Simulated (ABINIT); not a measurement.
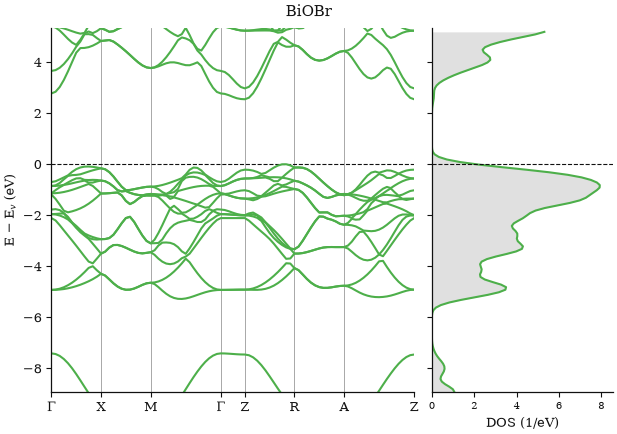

Band structure and density of states. Energies are counted from the top of the valence band. The path runs straight from each named point to the next. The DOS curve is built from the levels of the k mesh with Gaussians 0.55 eV wide, which also blur the band edges; ripples of that width can come from the mesh.

### What lattice type does the k path imply?

A primitive tetragonal lattice: the path Γ–X–M–Γ–Z–R–A–Z runs through the special points of its Brillouin zone.

System: BiOBr, space group P4/nmm (No. 129), 6 atoms in the cell.

```cif
data_structure
_symmetry_space_group_name_H-M 'P 1'
_symmetry_Int_Tables_number 1
_cell_length_a 3.9160
_cell_length_b 3.9160
_cell_length_c 8.0770
_cell_angle_alpha 90.000
_cell_angle_beta 90.000
_cell_angle_gamma 90.000
_cell_volume 123.86
loop_
_atom_site_label
_atom_site_type_symbol
_atom_site_fract_x
_atom_site_fract_y
_atom_site_fract_z
_atom_site_occupancy
Bi1 Bi 0.50000 0.00000 0.84600 1
Bi2 Bi 0.00000 0.50000 0.15400 1
Br1 Br 0.50000 0.00000 0.34700 1
Br2 Br 0.00000 0.50000 0.65300 1
O1 O 0.50000 0.50000 0.00000 1
O2 O 0.00000 0.00000 0.00000 1
```

Level of theory: r2SCAN, JTH PAW PBE v2.0, no spin polarisation, no spin-orbit coupling, 6×6×3 k mesh, 762 eV cutoff, Fermi-Dirac smearing of 0.05 eV; code ABINIT.

### Metal, semiconductor or insulator, and what is the gap?

A semiconductor. The gap along this path is 2.55 eV and indirect, from the valence-band top between Z and R to the conduction-band bottom at Z; the smallest direct gap is 2.76 eV, at Z.

### How much do the top valence band and the lowest conduction band disperse along the path?

The top valence band spans 1.2 eV and the lowest conduction band 2.3 eV.

### What are the direct gaps at Γ, A and Z?

The direct gaps are 3.47 eV at Γ, 5.60 eV at A and 2.76 eV at Z.

### Where is the tallest peak of the filled states in the window?

Within the window shown, the tallest peak of the filled states lies 0.8 eV under the valence-band top, at about 7.9 states per eV and cell.

The PAW data sets were made with another functional. Spin-orbit coupling is left out, which matters for Bi and Br.

Timing: a run of the r2SCAN band structure behind this (6 atoms in its input) took 9.6 min of wall time on 4 MPI ranks of Arm Neoverse V2. Command: `mpirun --bind-to none -np 4 abinit run.abi > log 2>&1`. The host was shared with other jobs.
